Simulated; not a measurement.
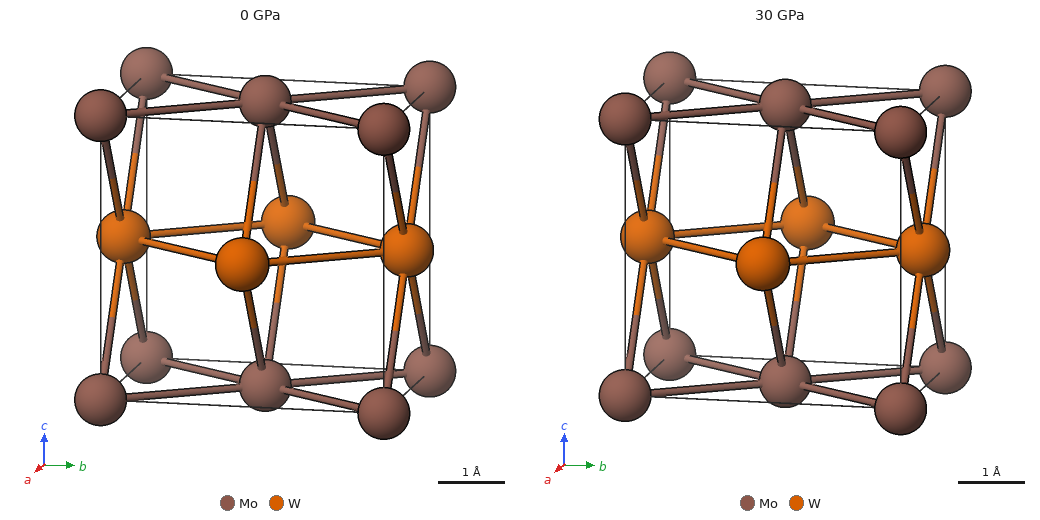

MoW, space group Cmmm (No. 65), relaxed (cell and atoms) under a series of hydrostatic pressures; the conventional cell is drawn at the lowest and the highest, to one scale (sticks follow a distance rule). The start was a structure listed in the Materials Project. It needn't be the stable form of this composition.

Alike in all runs: unnamed code; functional PBEsol; potentials built-in PAW; cutoff 420 eV; k mesh 10 × 10 × 6 on the run's cell of 2 atoms; occupations fermi-dirac, width 0.05 eV; no spin polarisation; no spin-orbit coupling.

```tsv
pressure (GPa)	volume (Å³/atom)	a (Å)	b (Å)	c (Å)
0.0	15.523	3.146	4.442	4.443
2.0	?	?	?	?
5.0	15.276	3.129	4.418	4.420
10.0	15.046	3.113	4.396	4.399
20.0	14.634	3.082	4.356	4.360
30.0	14.270	3.054	4.321	4.325
```

Question: Fit a third-order Birch-Murnaghan equation to the rows given and use it to fill in the volume that is left out.

Answer: The fit gives V0 = 15.52 Å³/atom, B0 = 302 GPa and B0′ = 4.0, which puts the volume at 2.0 GPa at 15.42 Å³/atom. The run gave volume 15.422 Å³/atom; a 3.139 Å; b 4.432 Å; c 4.434 Å.

Question: Which axis yields most up to 30 GPa?

Answer: The axes shrink nearly alike: a −2.9 %, b −2.7 %, c −2.7 %, against −8.1 % in volume.

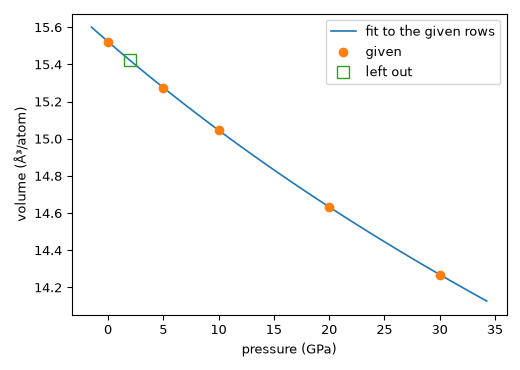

Volume against pressure, with the fit. The structure was kept in its own symmetry, so a change to another phase within this range wouldn't be seen.

Caveat: the plane-wave basis is chosen anew once the cell has moved, so the energies of steps on either side of that aren't comparable; spin-orbit coupling is left out, which matters for W, if less for volumes and forces than for levels.

Time and hardware: 6 timed runs behind this (PBEsol cell relaxation; inputs of 2 atoms) took 17 to 18 s of wall time each (median 18 s), on 2 threads of Arm Neoverse V1. Launch command: `dft run input.yaml --threads 2 --pin off --max-ram 5632MiB --backend cpu --events-out ev --progress --plain --runs-dir out`. The hosts were shared, and the program was a development build.
